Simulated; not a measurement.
Read the following structure.

```yaml
crystal:
  lattice:
    - [3.14578, 0.00000, 0.00000]
    - [-1.57289, 2.72432, 0.00000]
    - [0.00000, 0.00000, 33.90684]
  atoms:
    - { symbol: W, position: [0.33333, 0.66667, 0.75000] }
    - { symbol: W, position: [0.33333, 0.66667, 0.25000] }
    - { symbol: S, position: [0.63121, 0.30738, 0.70379] }
    - { symbol: S, position: [0.66667, 0.33333, 0.20379] }
    - { symbol: S, position: [0.66667, 0.33333, 0.29621] }
    - { symbol: S, position: [0.70212, 0.35929, 0.79621] }
```

**Describe what this structure looks like.**

It has the composition WS2. With Z = 2, the cell contains 2 W, 4 S. The polyhedra are WS6 trigonal prisms; they share edges. W sits among six S in a distorted trigonal prismatic arrangement at 2.33 to 2.47 Å. S bonds to three W in a trigonal pyramidal arrangement at 2.33 to 2.47 Å. Some metal-metal contacts may not be counted. The contacts within bonding distance build WS2 layers parallel to (001).

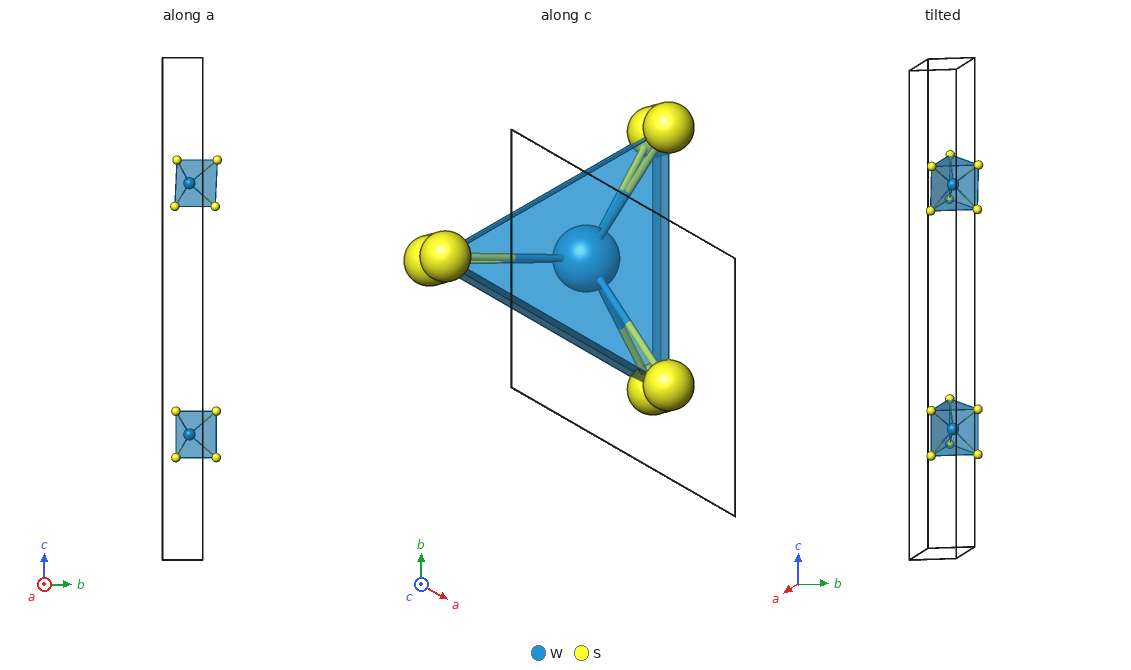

View along the a axis, along the c axis and slightly off an axis, drawn as a polyhedral model. The parallelepiped is the simulation cell. Some atoms of the next cells are drawn as well.

The cell started as a structure listed in the Materials Project. The cell was then strained or its atoms displaced on purpose. It was the input of a calculation with the program.

At this level of theory the cell isn't at rest (force components up to 0.8 eV/Å), so its distances can differ from those at equilibrium, the more so the softer the solid.

Timing: the PBEsol single point behind this (6 atoms in its input) took 39 s on 2 threads of Arm Neoverse V1, with a peak memory of 0.8 GiB. Launch command: `dft run input.yaml --threads 2 --pin off --max-ram 5120MiB --backend cpu --events-out ev --progress --plain --runs-dir out`. The host was shared, so the time is rough. The program was a development build.
